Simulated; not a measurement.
Given this structure:

```
Zn Se
1.0
     4.00760    0.00000    0.00000
     0.00000   11.87280    0.00000
     0.00000    0.00000    5.66760
Zn Se
6 6
Direct
  0.00000 0.92193 0.00000
  0.50000 0.07807 0.50000
  0.00000 0.24684 0.00000
  0.50000 0.41561 0.50000
  0.00000 0.58439 0.00000
  0.50000 0.75316 0.50000
  0.00000 0.41561 0.25000
  0.50000 0.58439 0.75000
  0.00000 0.75316 0.25000
  0.50000 0.92193 0.75000
  0.00000 0.07807 0.25000
  0.50000 0.24684 0.75000
```

**Before looking at a picture, describe the arrangement of atoms.**

Chemical formula ZnSe. The atoms follow space group Pmn2_1 (No. 31); the Bravais lattice is primitive orthorhombic. One cell contains 6 Zn, 6 Se, 12 atoms in all. The neighbours of Zn are four Se in a tetrahedral arrangement at 2.33 to 2.45 Å. Se is linked to four Zn in a tetrahedral arrangement at 2.33 to 2.45 Å. The bonds build a three-dimensional framework.

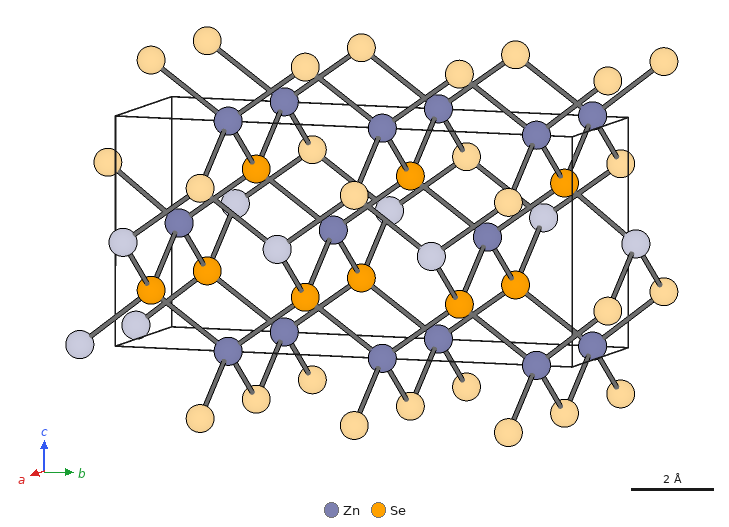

Ball-and-stick representation of a periodic structure, projected slightly off an axis. One conventional unit cell is framed, with atoms on its boundary repeated. Atoms of adjacent cells appear where they bond to atoms in the box, in fainter colours.

The model was built from a structure as deposited in the Crystallography Open Database. The crystal was then opened or pressed together across a cut. An electronic-structure calculation with the program was run on it.

At this level of theory the run's own cell isn't at rest (forces up to 0.8 eV/Å), so its distances can differ from those at equilibrium, the more so the softer the solid.

Time and hardware: the PBE single point behind this (12 atoms in its input) took 33 s on 2 threads of Arm Neoverse V2, with a peak memory of 0.84 GiB. Command: `dft run input.yaml --threads 2 --pin off --max-ram 5120MiB --backend cpu --events-out ev --progress --plain --runs-dir out`. The host was shared, so the time is rough. The program was a development build.
